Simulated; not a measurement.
System: antifluorite-type K$_{2}$Se, space group Fm-3m (No. 225), 3 atoms in the primitive cell, relaxed with r2SCAN; cubic a = 7.681 Å. Starting point: r2SCAN, built-in PAW set, no spin polarisation, no spin-orbit coupling, 4×4×4 k mesh, 500 eV cutoff, fixed occupations. Many-body step: G0W0 with empty bands 338, screening cutoff 120 eV and frequency treatment contour deformation.

In r2SCAN the smallest gap over these k points is 2.54 eV, with direct gaps of 2.68 eV at Γ, 3.59 eV at X and 3.86 eV at W.

What does G0W0 give?

Answer. Over the k points that were corrected, the smallest gap goes from 2.54 eV in r2SCAN (X to Γ) to 3.86 eV in G0W0 (X to Γ), a change of +1.32 eV (+52 %). Counted from the valence top, the lowest empty level moves by +1.32 eV at Γ, +1.48 eV at X and +1.52 eV at W; over the 8 points that were corrected the shifts run from +1.32 to +1.52 eV: a spread of 0.20 eV on a mean of 1.46 eV, so one scissor shift describes this level only roughly. The quasiparticle weight (renormalisation factor) lies between 0.76 and 0.83 for the top filled and first empty levels.

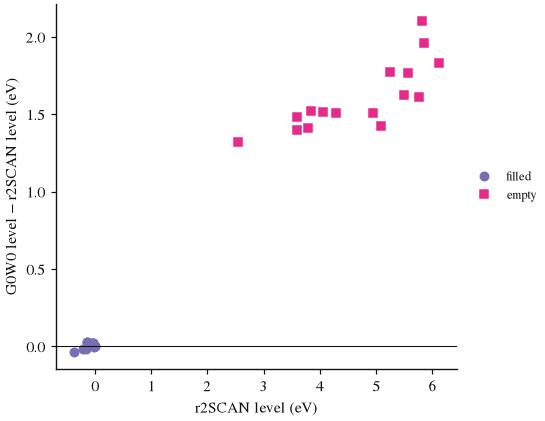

Change of each level from r2SCAN to G0W0 against its r2SCAN energy, both sets counted from their own valence top.

| k point | r2SCAN direct gap (eV) | G0W0 direct gap (eV) |
| --- | --- | --- |
| Γ | 2.68 | 3.97 |
| X | 3.59 | 5.07 |
| W | 3.86 | 5.39 |

Spin-orbit coupling is left out, which matters for Se. The k mesh is thin for GW. The PAW data sets were made with another functional. The cell comes from a database of computed structures, and whether it is the stable form of this composition wasn't checked. Bands, cutoffs and mesh are finite, so these values aren't at the basis limit.

Time and hardware: the run behind this (3 atoms in its input) took 7.7 s on one NVIDIA H100 GPU, with 2 threads of AMD EPYC 7R13 (Zen 3). The host was shared, so the time is rough. The program was a development build.
